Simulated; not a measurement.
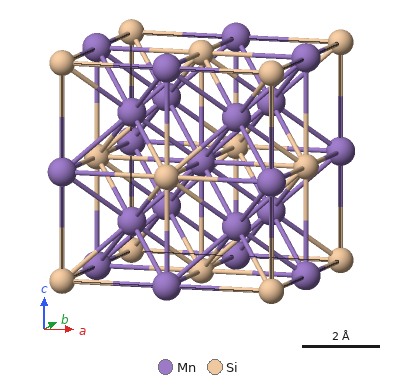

Crystal structure, ball-and-stick style, seen slightly off an axis. The conventional unit cell is drawn as a box.

Describe the crystal.

The compound is Mn3Si. The lattice is face-centred cubic and the space group Fm-3m (No. 225). In terms of structure types, this is D0₃ (BiF₃ or Fe₃Al type). One cell contains 12 Mn, 4 Si, 16 atoms in all. The numbers of neighbours within bonding distance are Mn 8 to 14 (mean 10.0) and Si 14. Some metal-metal contacts may not be counted.

The structure comes from a structure as deposited in the Crystallography Open Database. Earlier steps of the study, as a rule a relaxation of our own, may have changed the cell and positions, so they can lie some per cent off the listed ones. It was run through an electronic-structure code as a DFT input.

A run of the r2SCAN single point behind this (4 atoms in its input) took 5.2 min of wall time on one thread of Intel Xeon Platinum 8259CL (Skylake/Cascade Lake), with a peak memory of 1.9 GiB. The host was shared with other jobs. The program was a development build.
